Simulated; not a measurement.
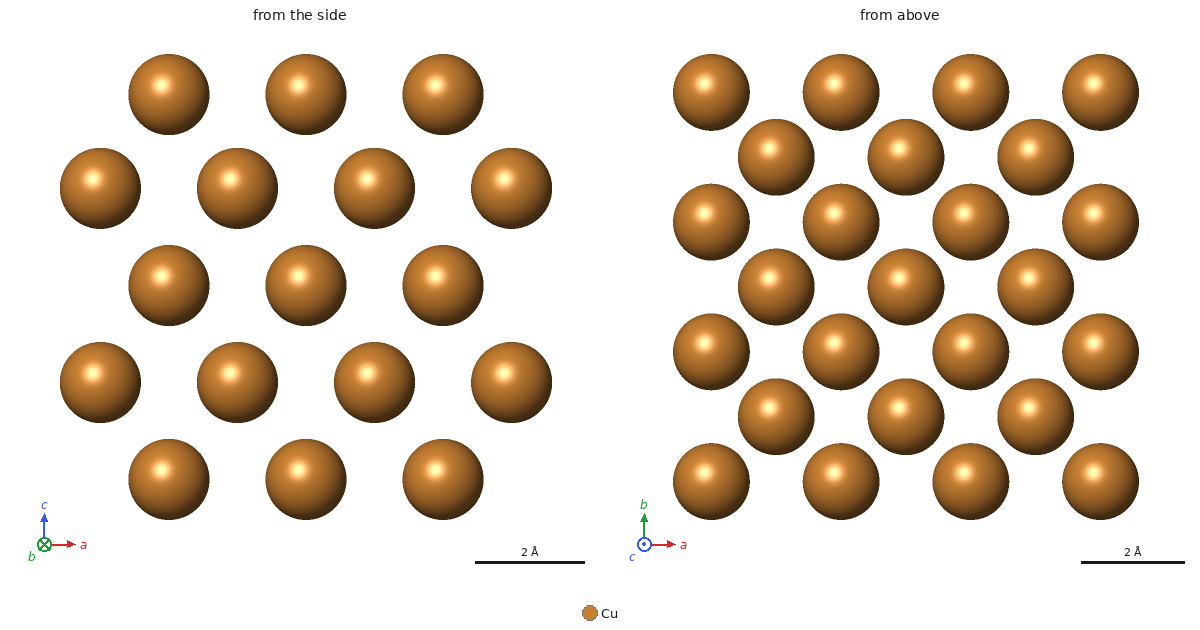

A spheres-only picture of a periodic slab, seen from the side and from above. The surface normal points up in side views; the vacuum is left out. 3×3 cells are drawn in the plane, with atoms at the edges repeated.

The cell holds 5 Cu. The slab was cut from bulk Cu (Fm-3m).

Read the thickness off the scale bar.

Answer. About 7 Å from the lowest to the highest atom.

What layers make up the slab, from top to bottom?

Answer. Five planes: Cu / Cu / Cu / Cu / Cu.

Index the surface.

Answer. (1 0 0).

Electronic-structure method: unnamed code, DFT PBEsol, scalar-relativistic, plane waves, PAW. Parameters: a kinetic-energy cutoff of 420 eV, an 11×11×1 grid in reciprocal space, Gaussian smearing of 0.1 eV, no spin polarisation.

How much energy takes an electron from the Fermi level to the vacuum on each side?

Answer. 4.63 eV at the top and 4.65 eV at the bottom.

Origin of the cell: a structure based on an entry of the Crystallography Open Database, from which, or from its relaxed cell, a slab was cut. The atoms were relaxed in a fixed cell with the program, DFT PBEsol, scalar-relativistic, plane waves, PAW, but for two held in place.

A run of the PBEsol relaxation behind this (5 atoms in its input) needed 2.1 min on one thread of AMD EPYC 7R43 (Zen 3), with a peak memory of 0.5 GiB. Command: `dft run input.yaml --threads 1 --pin off --max-ram 2560MiB --backend cpu --events-out ev --progress --plain --runs-dir out`. The host was shared, and the program was a development build.
